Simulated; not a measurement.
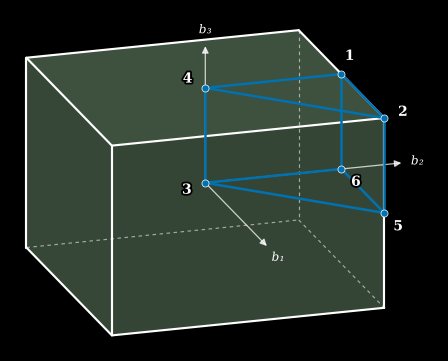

The first Brillouin zone of a primitive tetragonal lattice (tP; extended symbol tP1) is drawn with its special points numbered. Crystal: FeNi, coordinates from a relaxation with DFT, PBE, all-electron LAPW, scalar-relativistic. Geometry calculated from the standardised cell; symmetry tolerance 0.002 Å.

a = 2.513 Å, b = 2.513 Å, c = 3.578 Å, α = 90.00°, β = 90.00°, γ = 90.00°.

Labels and path follow the convention of Hinuma et al. (2017), as computed by seekpath; the arrows show the directions of the reciprocal primitive vectors b₁, b₂, b₃, in which coordinates are given.

Which special point is each number?

Answer.
| no. | label | coordinates |
| --- | --- | --- |
| 1 | R | (0, 1/2, 1/2) |
| 2 | A | (1/2, 1/2, 1/2) |
| 3 | Γ | (0, 0, 0) |
| 4 | Z | (0, 0, 1/2) |
| 5 | M | (1/2, 1/2, 0) |
| 6 | X | (0, 1/2, 0) |

The run behind this (2 atoms in its input) took 7.1 min of wall time on one thread of Arm Neoverse N1. The host was shared, so the time is rough. The program was a development build.
